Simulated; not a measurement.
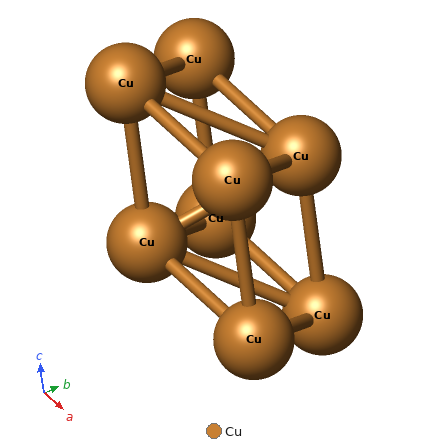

System: Cu, space group I4/mmm (No. 139). The picture shows the cell.

Starting cell:
```yaml
crystal:
  lattice:
    - [-1.44279, 1.44279, 1.37608]
    - [1.44279, -1.44279, 1.37608]
    - [1.44279, 1.44279, -1.37608]
  atoms:
    - { symbol: Cu, position: [0.00000, 0.00000, 0.00000] }
```

How it was computed, with an electronic-structure code: biaxial strain in the xy plane and strain along z of a crystal, fractional coordinates fixed, by plane-wave density functional theory with PAW datasets, free energies less that of the undisturbed cell. Level: PBEsol, no spin polarisation.

```json
{"setting": "wave cutoff", "value": "420 eV"}
{"setting": "k mesh", "value": "24×24×24"}
{"setting": "occupations", "value": "Gaussian"}
{"setting": "smearing width", "value": "0.15 eV"}
{"setting": "k shift", "value": "(0, 0, 0) (mesh steps)"}
{"setting": "start", "value": "as given"}
```

Describe the result: the map of the energy change over strain zz and strain xx = yy. The grid: strain zz −0.03, −0.015, 0, 0.015, 0.03 ; strain xx = yy −0.03, −0.015, 0, 0.015, 0.03.

At the origin a neighbouring grid point lies 0.21 meV/atom lower, so the given structure isn't at the minimum of this landscape. The energy change is least, −0.21 meV/atom, at strain zz of −0.015 and strain xx = yy of 0, and largest, 50.10 meV/atom, at strain zz of 0.03 and strain xx = yy of 0.03. Near the origin the softest direction lies along strain zz, turned by about 27° so that strain xx = yy takes the opposite sign; the curvature across the valley is 201.6 times that along it.

Energy change (meV/atom); rows strain xx = yy, columns strain zz:
```csv
,-0.03,-0.015,0,0.015,0.03
-0.03,43.01,27.83,16.27,7.97,2.62
-0.015,16.36,7.66,2.32,-0.11,0.11
0,2.72,-0.21,0.00,2.89,8.12
0.015,0.44,2.69,7.81,15.45,25.21
0.03,8.12,14.99,24.49,36.31,50.10
```

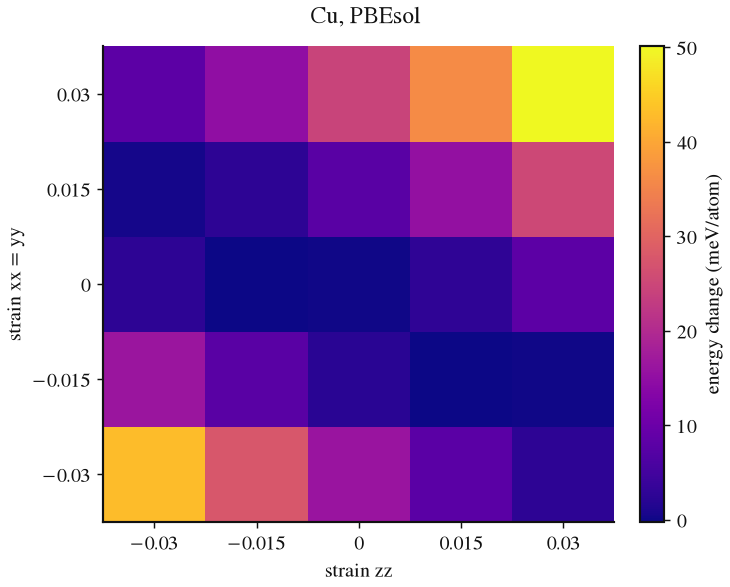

Keep in mind: reference crystal is not relaxed.

Cost: 25 of the runs behind this (PBEsol single point) took 14 to 30 s of wall time each (median 21 s), on one thread of Arm Neoverse V1 or Intel Xeon at 2.5 GHz (Skylake/Cascade Lake). Launch command: `dft run input.yaml --threads 1 --pin off --max-ram 2560MiB --backend cpu --events-out ev --progress --plain --runs-dir out`. The hosts were shared, and the program was a development build.
